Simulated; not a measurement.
# Ga8N9 (cell with a defect): what the fields show

Input file:

```
crystal:
  lattice:
    - [0.0, 0.0, -5.243030492]
    - [-3.2184289239, 5.5744824167, 0.0]
    - [6.4368578478, 0.0, 0.0]
  atoms:
    - { symbol: Ga, position: [0.0129660022, 0.3413453506, 0.1804926152], spin: 0.1 }
    - { symbol: Ga, position: [-0.0047329897, 0.8361936228, 0.1727191464], spin: 0.1 }
    - { symbol: Ga, position: [0.0008683119, 0.3333333333, 0.6666666667] }
    - { symbol: Ga, position: [0.0037776017, 0.8286954487, 0.673913406], spin: 0.1 }
    - { symbol: Ga, position: [0.5008683119, 0.1666666667, 0.3333333333] }
    - { symbol: Ga, position: [0.5008683119, 0.6666666667, 0.3333333333] }
    - { symbol: Ga, position: [0.5008683119, 0.1666666667, 0.8333333333] }
    - { symbol: Ga, position: [0.5008683119, 0.6666666667, 0.8333333333] }
    - { symbol: "N", position: [0.614515294, 0.3274150547, 0.1636762941], spin: 0.1 }
    - { symbol: "N", position: [0.6099610947, 0.846383068, 0.1746677184], spin: 0.1 }
    - { symbol: "N", position: [0.6241316881, 0.3333333333, 0.6666666667] }
    - { symbol: "N", position: [0.5981900787, 0.8247770098, 0.66547192], spin: 0.1 }
    - { symbol: "N", position: [0.1254651012, 0.1604896099, 0.3311437708], spin: 0.1 }
    - { symbol: "N", position: [0.1241316881, 0.6666666667, 0.3333333333] }
    - { symbol: "N", position: [0.1400084134, 0.1667432624, 0.830571875], spin: 0.1 }
    - { symbol: "N", position: [0.1189398398, 0.6952634143, 0.8483310322], spin: 0.1 }
    - { symbol: "N", position: [0.8437584657, -0.0038451551, 0.0040436127], spin: 0.1 }
  host:
    lattice:
      - [3.2184289239, 0.0, 0.0]
      - [-1.6092144619, 2.7872412084, 0.0]
      - [0.0, 0.0, 5.243030492]
    atoms:
      - { symbol: Ga, position: [0.3333333333, 0.6666666667, -0.0008683119] }
      - { symbol: Ga, position: [0.6666666667, 0.3333333333, 0.4991316881] }
      - { symbol: "N", position: [0.3333333333, 0.6666666667, 0.3758683119] }
      - { symbol: "N", position: [0.6666666667, 0.3333333333, 0.8758683119] }
basis:
  ecutwfc: 420
  xc_grid: 2
kpoints:
  mp_grid: { grid: [3, 3, 3], shift: [0.0, 0.0, 0.0] }
hamiltonian:
  xc: pbe
scf:
  occupations: { method: gaussian, width: 0.01 }
output:
  forces: true
  stress: false
  eigenvalues: true
  populations: true
  charged_corrections:
    defect_position: [0.83333333, 0.0, 0.0]
    epsilon: [[10.4942, 0.0, 0.0], [0.0, 10.4942, 0.0], [0.0, 0.0, 11.6904]]
  write_density: true
  write_potential: true
  elf: true
  volumetric_format: npy
magnetization:
  spin_polarized: true
relax:
  adjacent_minimum: "off"
  f_tol: 0.025
  max_steps: 45
```

Command:

```sh
dft run input.yaml --threads 2 --pin off --max-ram 5120MiB --backend cpu --events-out ev --progress --plain --runs-dir out
```

The fields are those of the run's last geometry, not of the input's.

Spin-polarised.

All numbers below come from an electronic-structure code, DFT PBE, scalar-relativistic, plane waves, PAW.

Core electrons are frozen (PAW), and the valence fields are smoothed inside the atomic spheres.

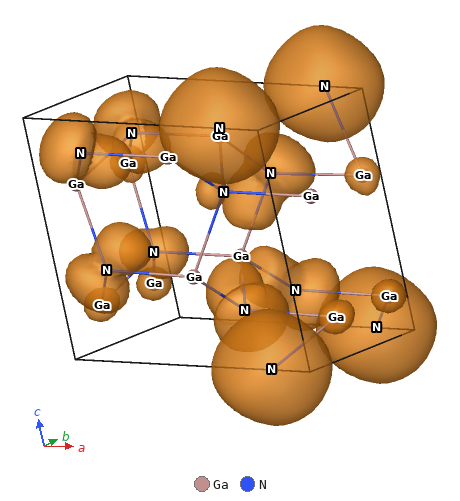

Figure 1. Isosurface of the magnetisation density (up minus down) at +0.02 e/Å³ (orange), seen slightly off an axis. Sticks mark near contacts.

### Which atoms carry the moments, and with what signs?

The largest spin moments sit on N: +1.4 μB in one cell of 17 atoms, with smaller moments on other sites: N (up to +0.16 μB): with much of the spin spread outside that site. The cell of the calculation (17 atoms) carries 3.0 μB of net spin moment.

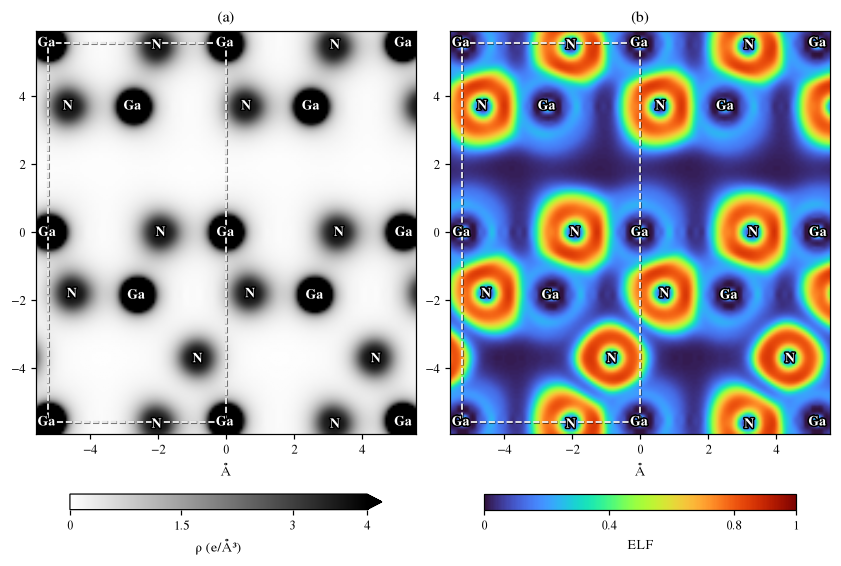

Figure 2. (a) valence electron density; (b) ELF on the (011) plane of the calculation cell.

### Describe what can be read from this map.

- Atoms in the plane: Ga and N.
- Ga–N (1.91 Å): the density is about 0.79 e/Å³ at the midpoint; the ELF peaks at about 0.85 in the valence shell of N, 0.6 Å from its nucleus, and is about 0.45 at the midpoint.
- Ga–N (1.95 Å): ρ at the midpoint is about 0.74 e/Å³; the ELF peaks at about 0.85 in the valence shell of N, 0.7 Å from its nucleus, and is about 0.50 at the midpoint.
- Ga–N (2.05 Å): ρ is about 0.61 e/Å³ halfway; the ELF peaks at about 0.85 in the valence shell of N, 0.7 Å from its nucleus, and is about 0.40 at the midpoint.
- Between the atoms the lowest density in this plane is 0.03 e/Å³.
- The ELF also peaks beside N, away from the bonds: non-bonding electrons, paired or unpaired.

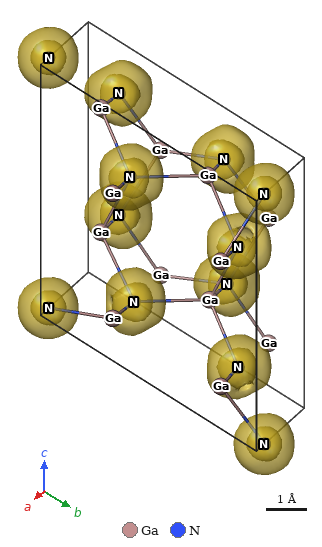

Figure 3. Isosurface of the ELF at 0.75 (yellow), seen slightly off an axis. Core shells and regions of very low density are left out. Sticks mark near contacts.

### Identify the bonds, lone pairs and shells in this picture.

At this value the surface marks out nine regions wrapped around N (the valence shell of each), counted in one cell of 17 atoms. Any copies at cell faces, edges or corners count once.

### Metal or insulator at this level of theory?

It is gapped, with a Kohn–Sham gap of 0.45 eV on the k-point mesh (the band edges may lie off the mesh, which would make the gap smaller).

Cost: a run of the PBE relaxation behind this (17 atoms in its input) took 5 min on 2 threads of Intel Xeon at 2.1 GHz (Emerald Rapids), with a peak memory of 0.77 GiB. The machine was shared with other jobs. The program was a development build.
